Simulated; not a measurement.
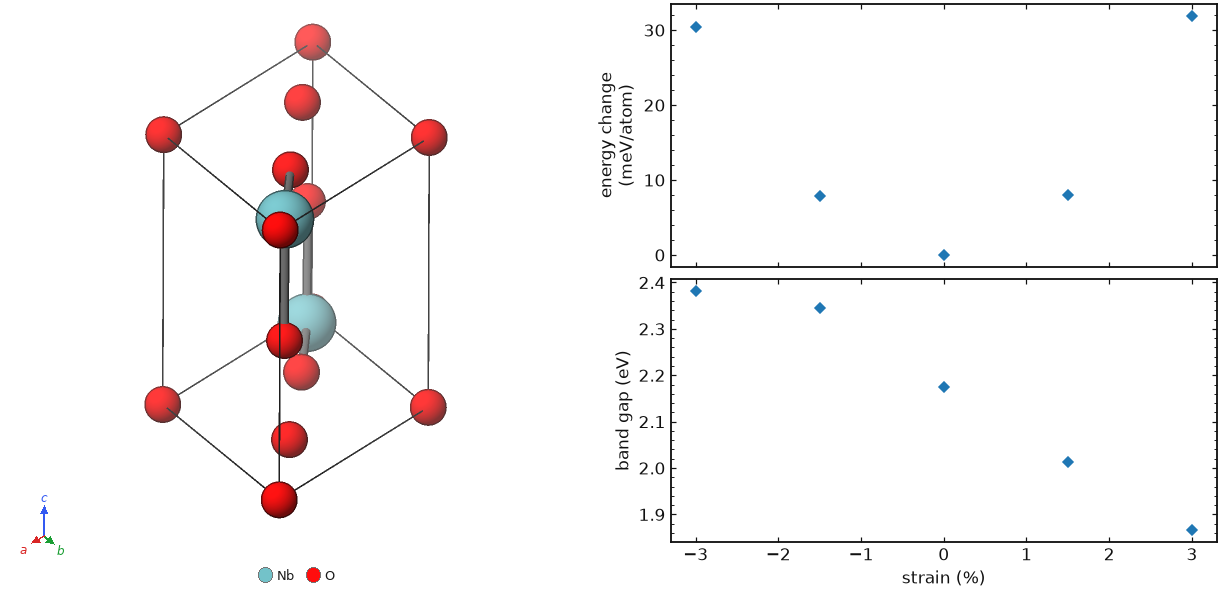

The plot gives the computed energy change and band gap against strain for Nb₂O₅, space group C2/m (No. 12). The cell is drawn beside the plot.

Structure:
```
CELL_PARAMETERS angstrom
6.43409 -1.91020 0.01018
6.43409 1.91020 0.01018
-0.05191 0.00000 3.95799
ATOMIC_POSITIONS crystal
Nb 0.85338 0.85338 0.93762
Nb 0.14662 0.14662 0.06238
O 0.85114 0.85114 0.48675
O 0.14886 0.14886 0.51325
O 0.00000 0.00000 0.00000
O 0.68485 0.68485 0.00376
O 0.31515 0.31515 0.99624
```

Calculation: energy, stress and cell of a relaxed crystal along a series of strains, atoms and what the cell freedom names relaxed within the symmetry; plane waves with PAW datasets, Γ-centred k mesh; energies extrapolated to zero smearing. Level: PBEsol, no spin polarisation.

```csv
setting,value
wave cutoff,420 eV
k mesh,8×8×8
occupations,Gaussian
smearing width,0.02 eV
strain kind,biaxial in the ab plane
cell freedom,length and tilt of c free
```

Question: Does the undistorted structure sit at the bottom of the curve?

Answer: Yes: the energy rises on both sides of the starting structure, which is therefore a minimum along this path.

Question: Does the gap close anywhere in the range?

Answer: It stays open and runs from 2.382 eV at strain −3.0 % to 1.866 eV at 3.0 %.

Wall times with 7 atoms in the input: PBEsol single point, 12 s on 2 threads of Arm Neoverse V2; PBEsol cell relaxation (4 runs), 37 to 56 s each on 2 threads of AMD EPYC 9R45 (Zen 5). The times give a sense of scale, and aren't a controlled comparison. The hosts were shared, and the program was a development build.
